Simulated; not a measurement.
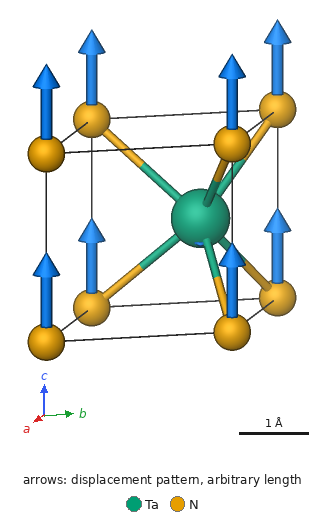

Lattice vibrations of crystalline TaN relaxed at 50 GPa, at the zone centre. The optical levels lie at 630 (×2), 694 cm⁻¹. One mode is drawn. The blue arrows are the displacements of the atoms (eigenvector over the root of the mass), of arbitrary overall length and sign. Style: ball-and-stick. Shown: the cell of the calculation, slightly off an axis.

Computed with an electronic-structure code, DFT PBEsol, scalar-relativistic, plane waves, PAW. Settings: plane-wave cutoff 420 eV; k-point mesh 18 × 18 × 14; occupations fermi dirac; smearing width 0.15 eV; target pressure 50 GPa; no spin polarisation.

The frequencies depend somewhat on the k-mesh and the smearing.

Which of these frequencies is the drawn mode's?

Answer. The level at 694 cm⁻¹. This is the A₂″ mode, the highest optical level, infrared-active by symmetry. The N sublattice moves against the Ta sublattice, along c; the kinetic energy is shared as N 93 %, Ta 7 %. The crystal is a metal, so free carriers screen the infrared response.

The PBEsol phonon run behind this needed 2 min on one thread of AMD EPYC 7R43 (Zen 3), with a peak memory of 0.86 GiB. Command: `dft run input.yaml --threads 1 --pin off --max-ram 3072MiB --backend cpu --events-out ev --progress --plain --runs-dir out`. The host was shared with other jobs. The program was a development build.
